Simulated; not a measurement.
Mo

Input

```
crystal:
  lattice:
    - [3.2764475038, 0.0, 0.0]
    - [0.0, 3.2764475038, 0.0]
    - [0.0, 0.0, 3.2764475038]
  atoms:
    - { symbol: Mo, position: [0.0, 0.0, 0.0] }
    - { symbol: Mo, position: [0.5, 0.5, 0.5] }
basis:
  ecutwfc: 500
kpoints:
  mp_grid: { grid: [16, 16, 16] }
hamiltonian:
  xc: r2scan
scf:
  occupations: { method: gaussian, width: 0.1 }
output:
  forces: true
  stress: true
  eigenvalues: true
  write_density: true
  write_potential: true
  elf: true
  volumetric_format: npy
```

Run with:

```sh
dft run input.yaml --threads 1 --pin off --max-ram 2560MiB --backend cpu --events-out ev --progress --plain --runs-dir out
```

Below, planes, directions and counts refer to the conventional cell (a = 3.28 Å, b = 3.28 Å, c = 3.28 Å, α = 90.00°, β = 90.00°, γ = 90.00°).

Space group Im-3m; a structure from a database of computed crystals, not necessarily the ambient phase; changed on purpose from its base cell (equal strain along all axes, cell held, atoms relaxed: +4.0 %); computed pressure about −25 GPa in this cell; computed without spin polarisation.

These are results of an electronic-structure code, DFT r2SCAN, scalar-relativistic, plane waves, PAW, not measurements.

**Predict the valence pseudo-density and electron localisation function between the atoms.**

Mo–Mo (2.84 Å): the density is about 0.32 e/Å³ at the midpoint; the ELF is about 0.30 at the midpoint: no localised pair shows between them.

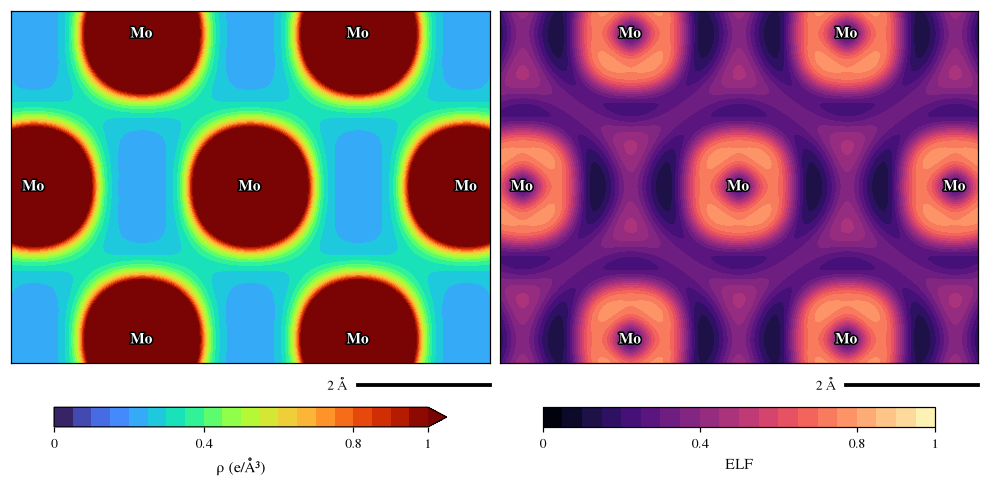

Computed valence pseudo-density and electron localisation function on the (101) plane of the conventional cell, in this order. 

The r2SCAN single point behind this (2 atoms in its input) took 6.8 s (wall time) on one thread of Intel Xeon 6975P-C (Granite Rapids), with a peak memory of 0.48 GiB. The host was shared with other jobs. The program was a development build.
